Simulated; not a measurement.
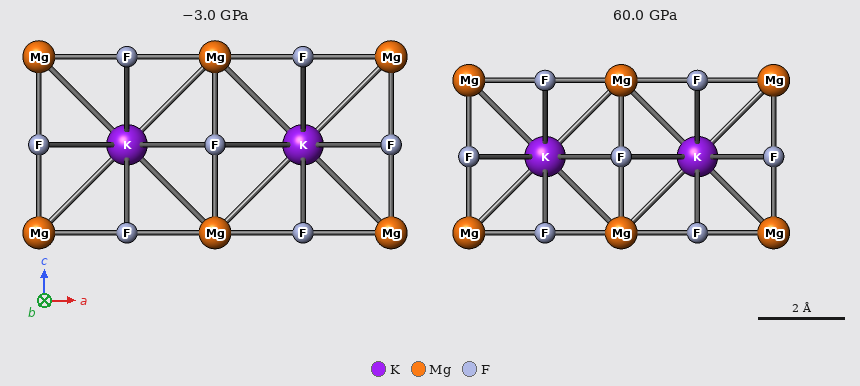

A crystal of KMgF3 (set up in Pm-3m), relaxed (cell and atoms) at several target pressures. The picture shows the first and the last member. A ball-and-stick model of the cell of the calculation, repeated 2 × 1 × 1 with one cell outlined, seen along the b axis.

Computed with an electronic-structure code: DFT PBE, scalar-relativistic, plane waves, PAW. Settings: plane-wave cutoff 420 eV; k-point mesh 6 × 6 × 6; occupations gaussian; smearing width 0.02 eV; no spin polarisation; cell and atoms relaxed; force threshold 0.008 eV/Å.

```tsv
pressure (GPa)	volume (Å³/atom)	a (Å)	band gap (eV)
−3.0	14.014	4.123	6.61
0.0	13.324	4.054	6.96
3.0	12.800	4.000	7.25
8.0	?	?	?
15.0	11.363	3.844	8.21
30.0	10.316	3.722	9.09
60.0	9.074	3.567	10.41
```

Estimate the missing row from the others, and compare with the calculation.

Answer. Murnaghan's form V = V₀(1 + B′P/B₀)^(−1/B′), with V₀ = 13.324 Å³ from the row at zero pressure, fits the other rows with B₀ = 67.5 GPa and B′ = 3.92 (largest miss 0.023 Å³). At 8.0 GPa it gives 13.324 × (1 + 3.92 × 8.0/67.5)^(−1/3.92) = 12.088 Å³ per atom. The calculation gives 12.088 Å³/atom (a = 3.924 Å). The estimate is right to the digits shown. For the gap a parabola through the rows 0.0, 3.0, 15.0 gives 7.69 eV, and the calculation 7.70 eV (semilocal gaps, lower than measured ones as a rule). From the first member to the last: K–K 4.123 → 3.567 Å, K–Mg 3.570 → 3.089 Å, F–K 2.915 → 2.522 Å.

The whole series:

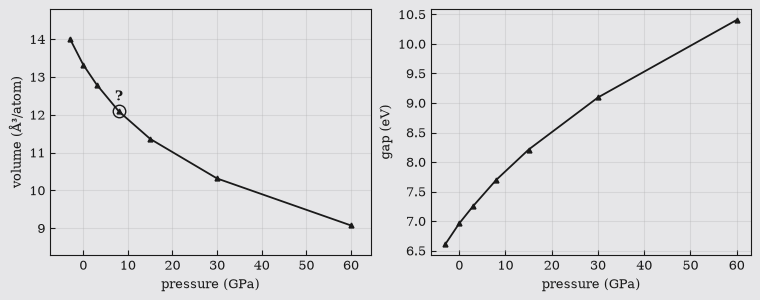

Time and hardware: 7 of the runs behind this (inputs of 5 atoms) needed 7.4 to 13 s of wall time each (median 8.4 s), on one thread of AMD EPYC 9R45 (Zen 5) or Arm Neoverse V1. Of these: PBE cell relaxation, 7.4 s. Launch command: `dft run input.yaml --threads 1 --pin off --max-ram 2560MiB --backend cpu --events-out ev --progress --plain --runs-dir out`. The hosts were shared, and the program was a development build.
